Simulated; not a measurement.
# Single-point calculation, with input and output: SrTiO3 (part 2 of 2)

SrTiO3 (Pm-3m, 5 atoms in the cell); DFT, HSE06, plane waves, PAW, no spin polarisation; cutoff 420 eV, 4×4×4 k-mesh, fixed occupations. The structure derives from a Materials Project entry. The geometry comes from this level: r2SCAN.

Geometry of the input (Å; fractional positions):
```
3.9069  0.0000  0.0000
0.0000  3.9069  0.0000
0.0000  0.0000  3.9069
Sr 0.0000  0.0000  0.0000
Ti 0.5000  0.5000  0.5000
O  0.5000  0.0000  0.5000
O  0.5000  0.5000  0.0000
O  0.0000  0.5000  0.5000
```

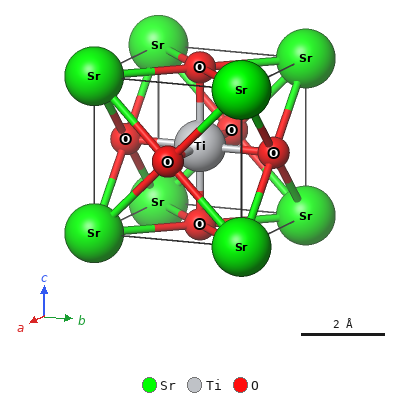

*The input geometry (ball-and-stick view of the cell of the calculation, seen slightly off an axis).*

Output, continued
```
--- Per-component energies (eV) ---
  E_band       = -292.138325
  E_kinetic    = 1050.214093
  E_local      = -2373.150960  (includes V_loc(G=0)·N_el)
  E_nonlocal   = 340.787065
  E_hartree    = 827.883982
  E_xc         = -398.331643
  E_vxc        = -456.261836  (∫ρ·V_xc dr)
  E_exx        = -121.759380  (= α·E_x^exact, valence–valence)
  E_paw        = -4191.277254  (= ΣΔE_a)
  E_vpaw       = -265.983577  (= ΣTr[D̂ρ^β])
  E_aug_tail   = 0.007514  (compensation charges beyond the density's cutoff)
  E_ewald      = -2889.932019
  E_core_change = -0.623933  (= ΣΔE_core)
  E_smearing   = -0.000000  (= −TS)
  E_closure    = -0.000004  (closes the sum)
  Σ components = -7756.182540   (vs F -7756.182540, Δ=-9.09e-13)
--- Forces (eV/Å), atoms counted from 1 ---
  atom   1  Sr    -0.00000000     0.00000000    -0.00000000
  atom   2  Ti     0.00000000     0.00000000    -0.00000000
  atom   3  O     -0.00000000    -0.00000000     0.00000000
  atom   4  O      0.00000000    -0.00000000     0.00000000
  atom   5  O      0.00000000     0.00000000    -0.00000000
  max |Σ_I F_I| component: 2.54e-29 eV/Å
--- Stress (GPa, compression-positive) ---
       -1.747942      -0.000000       0.000000
        0.000000      -1.747942       0.000000
        0.000000       0.000000      -1.747942
  P = ⅓ Tr σ = -1.7479 GPa (-17.479 kbar)
--- Band table (eV; the first three rows and the last of 10) ---
  k-point 0: bands = ["-51.8032", "-26.4134", "-26.4134", "-26.4134", "-25.6106", "-10.1453", "-9.0982", "-9.0982", "-6.3619", "-6.3619", "-6.3619", "5.8122", "5.8122", "5.8122", "7.6896", "7.6896", "7.6896", "8.5766", "8.5766", "8.5766", "12.2754", "12.2754", "12.2754", "14.6944", "14.6944"]
  k-point 1: bands = ["-51.8026", "-26.4576", "-26.4109", "-26.4109", "-25.5889", "-10.1534", "-9.0778", "-8.9947", "-6.3327", "-6.3327", "-6.0890", "5.0399", "5.7985", "5.7985", "7.0521", "7.0521", "7.1777", "7.2603", "8.3149", "8.3149", "12.3649", "13.3994", "13.3994", "14.7056", "16.1197"]
  k-point 2: bands = ["-51.8020", "-26.5005", "-26.4085", "-26.4085", "-25.5683", "-10.2553", "-9.0573", "-8.7339", "-6.3031", "-6.3031", "-5.8506", "4.1773", "5.8348", "5.8348", "6.2993", "6.4565", "6.4565", "6.8852", "8.1595", "8.1595", "12.4592", "14.3870", "14.3870", "14.7127", "17.1251"]
  k-point 9: bands = ["-51.7996", "-26.4756", "-26.4756", "-26.4756", "-25.5432", "-8.7001", "-8.7001", "-8.7001", "-6.6519", "-6.6519", "-6.6519", "3.7905", "4.3587", "4.3587", "4.9337", "4.9337", "4.9337", "8.9542", "8.9542", "8.9542", "15.2047", "15.2047", "15.2047", "17.6301", "17.6301"]
```

File rho_z.tsv
```
# z_ang	rho[e/angstrom^3]
# format = dft-planar-average/11
# lattice	3.906851503	0.000000000	0.000000000
# lattice	0.000000000	3.906851503	0.000000000
# lattice	0.000000000	0.000000000	3.906851503
# sites	5
# site	38	0.000000000	0.000000000	0.000000000
# site	22	1.953425751	1.953425751	1.953425751
# site	8	1.953425751	0.000000000	1.953425751
# site	8	1.953425751	1.953425751	0.000000000
# site	8	0.000000000	1.953425751	1.953425751
0.000000	8.705518e-1
0.144698	8.347661e-1
0.289396	7.308203e-1
0.434095	5.796643e-1
0.578793	4.241129e-1
0.723491	3.012498e-1
0.868189	2.276505e-1
1.012887	2.093202e-1
1.157586	2.564591e-1
1.302284	3.968951e-1
1.446982	6.616080e-1
1.591680	1.027121e0
1.736378	1.380187e0
1.881077	1.590382e0
2.025775	1.590382e0
2.170473	1.380187e0
2.315171	1.027121e0
2.459869	6.616080e-1
2.604568	3.968951e-1
2.749266	2.564591e-1
2.893964	2.093202e-1
3.038662	2.276505e-1
3.183360	3.012498e-1
3.328059	4.241129e-1
3.472757	5.796643e-1
3.617455	7.308203e-1
3.762153	8.347661e-1
```

File v_z.tsv
```
# z_ang	v_es[eV]	v_tot[eV]
# format = dft-planar-average/11
# xc	hse06
# density_cutoff_ev	1680
# datasets	Sr=:simpson_from_first_knot:soft:fock:shift=0	Ti=:simpson_from_first_knot:soft:fock:shift=0	O=:simpson_from_first_knot:soft:fock:shift=0
# lattice	3.906851503	0.000000000	0.000000000
# lattice	0.000000000	3.906851503	0.000000000
# lattice	0.000000000	0.000000000	3.906851503
# sites	5
# site	38	0.000000000	0.000000000	0.000000000
# site	22	1.953425751	1.953425751	1.953425751
# site	8	1.953425751	0.000000000	1.953425751
# site	8	1.953425751	1.953425751	0.000000000
# site	8	0.000000000	1.953425751	1.953425751
0.000000	-5.674503e0	-1.579123e1
0.144698	-4.649975e0	-1.463409e1
0.289396	-1.809560e0	-1.141378e1
0.434095	2.009194e0	-7.038271e0
0.578793	5.935920e0	-2.495664e0
0.723491	8.790651e0	8.950088e-1
0.868189	1.011753e1	2.551440e0
1.012887	1.035249e1	2.800182e0
1.157586	9.800687e0	2.029844e0
1.302284	8.147509e0	-3.703258e-1
1.446982	5.262966e0	-4.244251e0
1.591680	2.418951e0	-7.971275e0
1.736378	1.746454e-1	-1.085352e1
1.881077	-1.101468e0	-1.244767e1
2.025775	-1.101468e0	-1.244767e1
2.170473	1.746454e-1	-1.085352e1
2.315171	2.418951e0	-7.971275e0
2.459869	5.262966e0	-4.244251e0
2.604568	8.147509e0	-3.703258e-1
2.749266	9.800687e0	2.029844e0
2.893964	1.035249e1	2.800182e0
3.038662	1.011753e1	2.551440e0
3.183360	8.790651e0	8.950088e-1
3.328059	5.935920e0	-2.495664e0
3.472757	2.009194e0	-7.038271e0
3.617455	-1.809560e0	-1.141378e1
3.762153	-4.649975e0	-1.463409e1
```

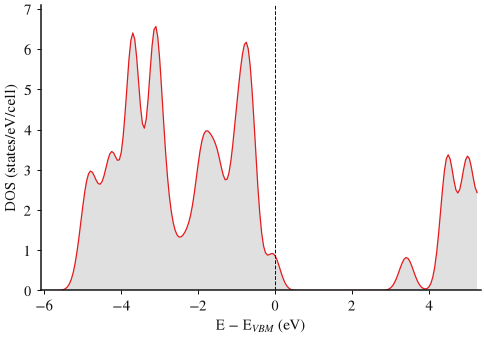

*Density of states (the curve is built from the levels of the k mesh with Gaussians 0.4 eV wide, which also blur the band edges), with energies from the valence-band top.*

There is a gap of 3.32 eV on the k-point mesh. Small ripples come from the finite k-point mesh.

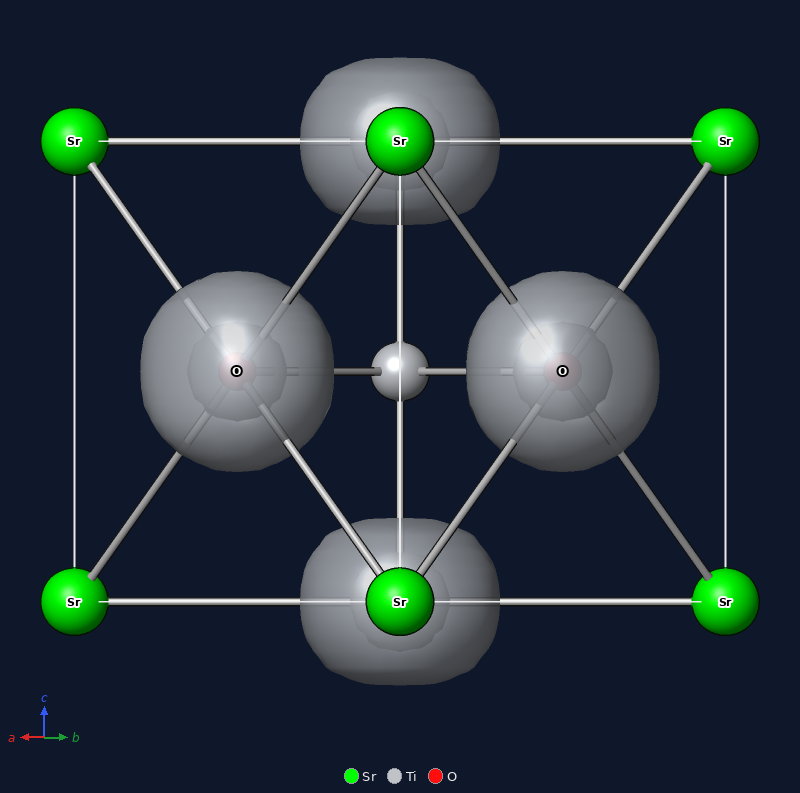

*Isosurface of the electron localisation function at 0.75 (grey), seen along [110]. Core shells and regions of very low density are left out. Sticks mark near contacts. The outline is the cell set on symmetry axes.*

Profiles from the grid: Ti–O (1.95 Å): the ELF is about 0.20 at the midpoint. The plotted fields are those of the smooth pseudo-waves, so they aren't physical inside the PAW spheres.

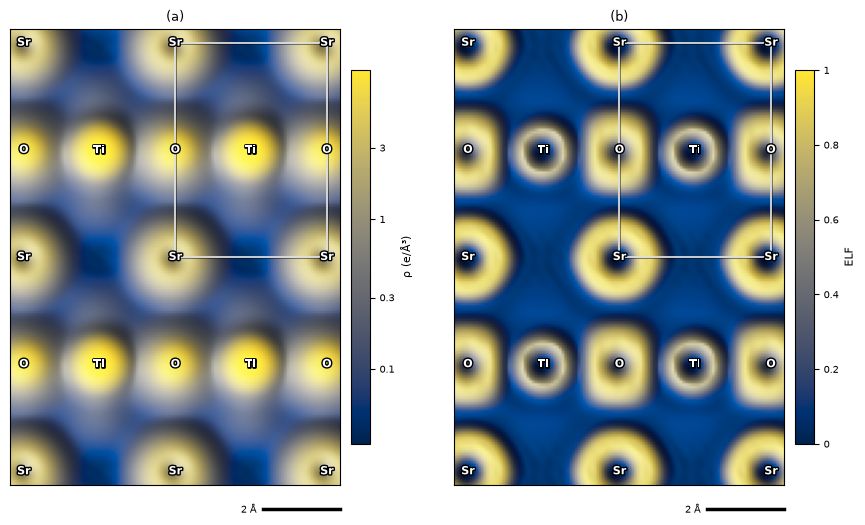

*(a) valence charge density (pseudo); (b) electron localisation function on the (011) plane of the conventional cell.*

The section cuts through Sr, Ti and O sites. Ti–O (1.95 Å): the density is about 0.71 e/Å³ at the midpoint; the ELF is about 0.20 at the midpoint. Away from the nuclei the density in this plane falls to 0.03 e/Å³ at its lowest. The strong features right at Sr and Ti lie inside the PAW spheres (semicore, d or f shells) and say nothing about bonding.

The HSE06 single point behind this (5 atoms in its input) took 7.2 s of wall time on 4 threads of Intel Xeon 6975P-C (Granite Rapids), with a peak memory of 0.95 GiB. The command was `dft run input.yaml --threads 4 --pin off --max-ram 5529MiB --backend cpu --events-out ev --progress --plain --runs-dir out`. The host was shared with other jobs. The program was a development build.
